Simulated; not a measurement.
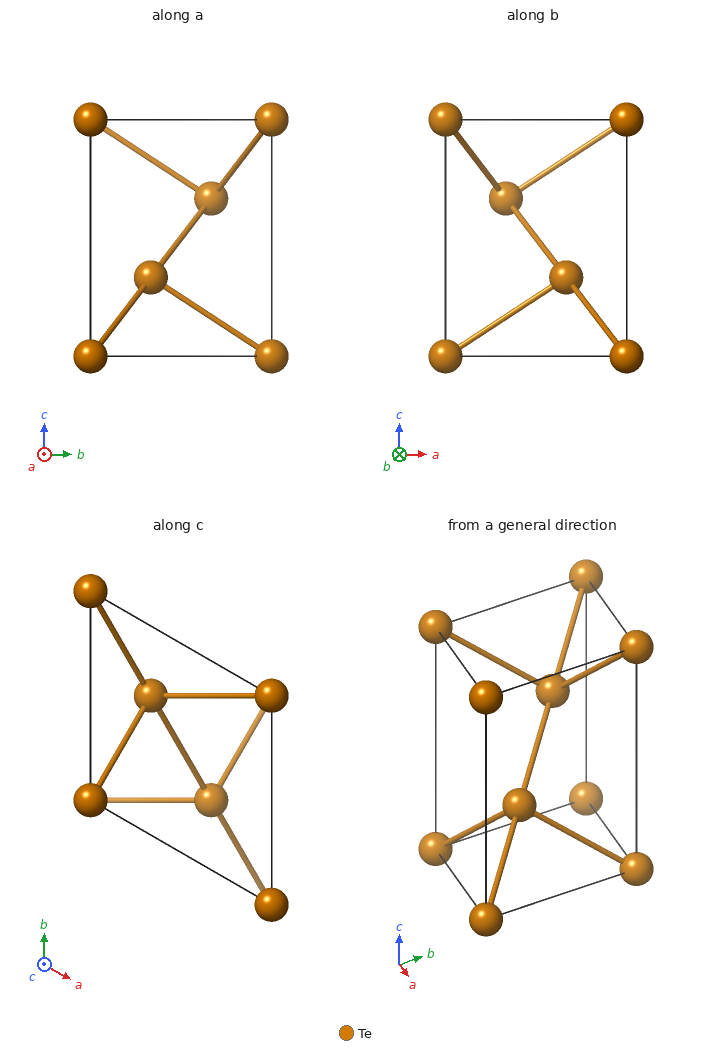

Structure drawing (ball-and-stick), viewed along the a axis, along the b axis, along the c axis and from a general direction. The edges of the conventional unit cell are marked.

The cell is given by a = 4.666 Å, b = 4.666 Å, c = 5.285 Å, α = 90.00°, β = 90.00°, γ = 120.00°.

The composition is Te.

Identify the Bravais lattice.

Answer. Rhombohedral (trigonal R) lattice; the crystal system is trigonal.

Space group?

Answer. R-3m (No. 166), with Te on 3a.

What kind of network do the bonds form?

Answer. The bonds build a three-dimensional framework.

The structure comes from a structure listed in the Materials Project. The cell was then strained or its atoms displaced on purpose. It was run through an electronic-structure code as a DFT input.

Cost: the PBEsol single point behind this took 19 s of wall time on one thread (processor not recorded). The program was a development build.
